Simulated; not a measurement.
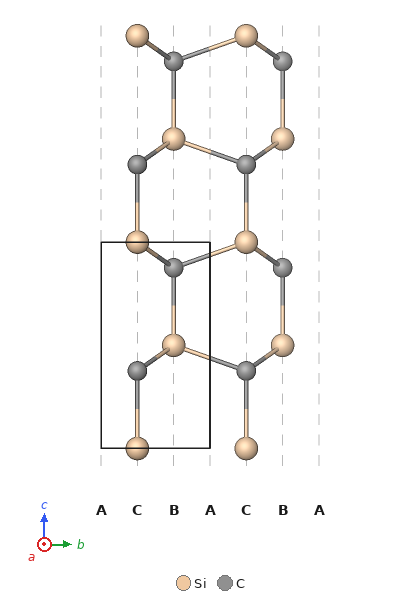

Projection along an edge of the hexagonal mesh, stacking direction c upwards. The dashed lines mark the three columns A (0, 0), B (1/3, 2/3) and C (2/3, 1/3). The sequence starts with the first layer at or above the cell's origin.

SiC (space group P6_3mc, No. 186): the input geometry of an electronic-structure calculation (not necessarily at equilibrium).

### List the layers of one repeat.

Si(C) – C(C) – Si(B) – C(B) (four layers in 5.07 Å).

Heights of the layers:

```json
{"layer": "1", "atoms (column)": "Si(C)", "height (Å)": "0.00", "to next (Å)": "1.90"}
{"layer": "2", "atoms (column)": "C(C)", "height (Å)": "1.90", "to next (Å)": "0.63"}
{"layer": "3", "atoms (column)": "Si(B)", "height (Å)": "2.54", "to next (Å)": "1.91"}
{"layer": "4", "atoms (column)": "C(B)", "height (Å)": "4.44", "to next (Å)": "0.63"}
```

Cost: a run of the PBE single point behind this (16 atoms in its input) needed 0.4 s (wall time) on 4 threads of Arm Neoverse V2, with a peak memory of 0.31 GiB. The host was shared, and the program was a development build.
